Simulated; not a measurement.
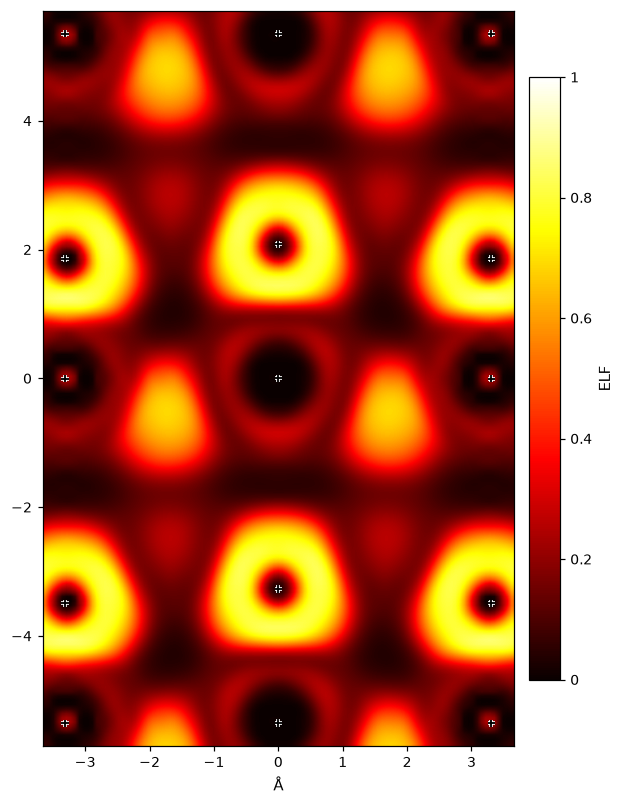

The electron localisation function on a plane through atoms (crosses mark nuclei in the plane).

Method: DFT r2SCAN, scalar-relativistic, plane waves, PAW.

Candidates:
A. In3GaN4, a = 6.62 Å, b = 6.62 Å, c = 5.36 Å, α = 90.00°, β = 90.00°, γ = 120.00°. Space group P6₃mc; a structure from a database of computed crystals, not necessarily the ambient phase; changed on purpose from its base cell (volume × 0.88, shape and atoms relaxed); computed pressure about 26 GPa in this cell.
B. MnIr, a = 2.77 Å, b = 2.77 Å, c = 12.60 Å, α = 90.00°, β = 90.00°, γ = 120.00°. Space group R-3m; a structure from a database of computed crystals, not necessarily the ambient phase; spin-polarised.

**Which candidate gave the map?**

Candidate A: In3GaN4 on the (010) plane of the conventional cell, which holds In, Ga and N. Ga–N (1.86 Å): the ELF peaks at about 0.85 in the valence shell of N, 0.6 Å from its nucleus, and is about 0.50 at the midpoint.

One of the runs behind this, the r2SCAN fixed-volume relaxation (16 atoms in its input), took 81 s of wall time on 4 threads of Intel Xeon Platinum 8488C (Sapphire Rapids), with a peak memory of 1.5 GiB. The host was shared with other jobs. The program was a development build.
